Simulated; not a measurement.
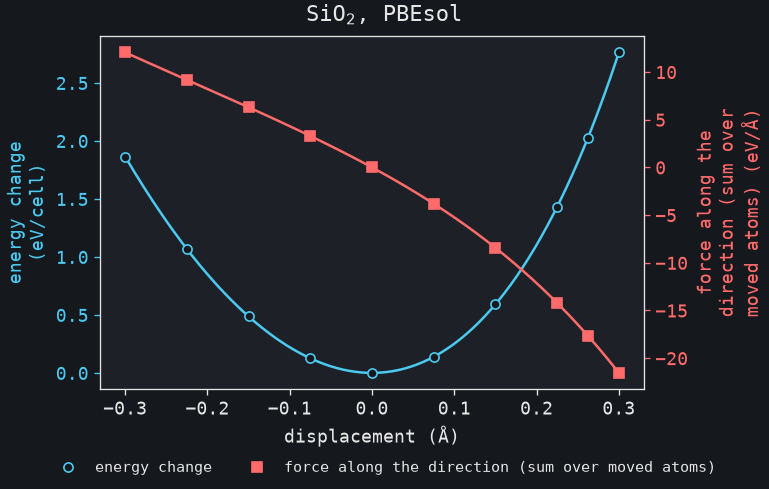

Energy change and force along the direction (sum over moved atoms) against displacement for SiO₂, space group Cmcm (No. 63).

The energy rises on both sides of the starting structure, which is therefore the lowest of these points. The energy change is 1.86 eV/cell at displacement −0.3000 Å and 2.76 eV/cell at 0.3000 Å; the lowest computed point is at displacement 0.0000 Å (0.00 eV/cell). The force along the direction (sum over moved atoms) falls from 12.0 eV/Å at displacement −0.3000 Å to −21.5 eV/Å at 0.3000 Å, and changes sign near 0.000 Å. The harmonic force constant k (E = k x²/2 near the start) is 46.8 eV/Å².

How it was computed, with an electronic-structure code: one atom of a crystal moved along a line, all else fixed, by plane-wave density functional theory with PAW datasets, free energies less that of the undisturbed cell; scalar-relativistic. Level: PBEsol, no spin polarisation.

wave cutoff 420 eV; k mesh 4×4×4; occupations Gaussian; smearing width 0.05 eV; k shift (0, 0, 0) (mesh steps); start relaxed; moved atom 1; direction (0.5774, 0.5774, 0.5774) (Cartesian unit vector).

The given structure:
```yaml
crystal:
  lattice:
    - [3.76540, -8.12846, 0.00000]
    - [3.76540, 8.12846, 0.00000]
    - [0.00000, 0.00000, 5.25142]
  atoms:
    - { symbol: Si, position: [0.01028, 0.40261, 0.25000] }
    - { symbol: Si, position: [0.40261, 0.01028, 0.75000] }
    - { symbol: Si, position: [0.59739, 0.98972, 0.25000] }
    - { symbol: Si, position: [0.98972, 0.59739, 0.75000] }
    - { symbol: Si, position: [0.44302, 0.55698, 0.25000] }
    - { symbol: Si, position: [0.55698, 0.44302, 0.75000] }
    - { symbol: O, position: [0.00000, 0.50000, 0.50000] }
    - { symbol: O, position: [0.50000, 0.00000, 0.50000] }
    - { symbol: O, position: [0.50000, 0.00000, 0.00000] }
    - { symbol: O, position: [0.00000, 0.50000, 0.00000] }
    - { symbol: O, position: [0.20998, 0.43627, 0.25000] }
    - { symbol: O, position: [0.43627, 0.20998, 0.75000] }
    - { symbol: O, position: [0.56373, 0.79002, 0.25000] }
    - { symbol: O, position: [0.79002, 0.56373, 0.75000] }
    - { symbol: O, position: [0.83073, 0.16927, 0.25000] }
    - { symbol: O, position: [0.16927, 0.83073, 0.75000] }
    - { symbol: O, position: [0.50000, 0.50000, 0.00000] }
    - { symbol: O, position: [0.50000, 0.50000, 0.50000] }
```

Timing: 10 of the runs behind this (PBEsol single point; inputs of 18 atoms) took 7 to 24 s of wall time each (median 15 s), on 4 threads of Arm Neoverse V2. Launch command: `dft run input.yaml --threads 4 --pin off --max-ram 9216MiB --backend cpu --events-out ev --progress --plain --runs-dir out`. The hosts were shared, and the program was a development build.
